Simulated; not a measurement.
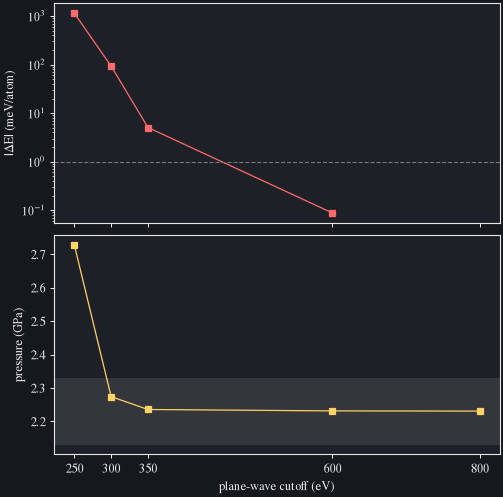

Convergence test: the plane-wave cutoff (density cutoff scaled with it) is varied and all else is held.
System: AgI (F-43m, 2 atoms in the cell).
Method: DFT, PBE, PAW with the program's default frozen-core files, scalar-relativistic; 7×7×7 k-mesh, Fermi–Dirac smearing of 0.01 eV.
ΔE is the free energy less its value at the largest setting, 800 eV.
Dashed lines or grey bands mark the tolerance: 1 meV/atom and 0.1 GPa.
The pressure holds the program's Pulay correction for the finite basis; without it, low cutoffs would be much further off.

Q: What is enough for the free energy to 1 meV/atom?

A: The free energy is within 1 meV/atom of the largest setting's value from 600 eV on. It is off by 1200 meV/atom at 250 eV, 93 meV/atom at 300 eV and 5.1 meV/atom at 350 eV (always above it). The smaller bases give higher energies, which fall towards the limit as the basis grows.

Q: And the pressure, to 0.1 GPa?

A: The pressure is within 0.1 GPa of the largest setting's value from 300 eV on. It is 2.73 GPa at 250 eV and 2.23 GPa at 800 eV.

Cost: 5 timed runs behind this (inputs of 2 atoms) took 1.4 to 2.7 s of wall time each (median 1.6 s), on one thread of AMD EPYC 9R45 (Zen 5). Launch command: `dft run input.yaml --threads 1 --pin off --max-ram 2048MiB --backend cpu --events-out ev --progress --plain --runs-dir out`. The hosts were shared with other jobs. The program was a development build.
